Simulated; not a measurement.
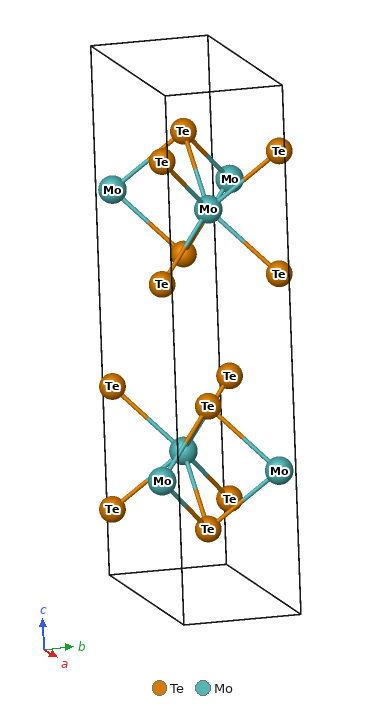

View slightly off an axis, drawn as a ball-and-stick model. The lines enclose the conventional unit cell; boundary atoms appear with their images.

Cell parameters: a = 6.161 Å, b = 3.557 Å, c = 15.283 Å, α = 90.00°, β = 95.78°, γ = 90.00°.

Formula?

Te2Mo. The cell holds 8 Te, 4 Mo, counting shared atoms by their share.

Describe the coordination of Mo.

Six Te in a trigonal prismatic arrangement at about 2.7 Å.

Describe the connectivity.

The contacts within bonding distance build Te2Mo layers parallel to (001).

The cell started as a structure as deposited in the Crystallography Open Database. The cell was then strained or its atoms displaced on purpose. It went into a calculation with the program.

Timing: a run of the PBE single point behind this (6 atoms in its input) needed 19 s (wall time) on 2 threads of Arm Neoverse V2, with a peak memory of 0.63 GiB. The host was shared, and the program was a development build.
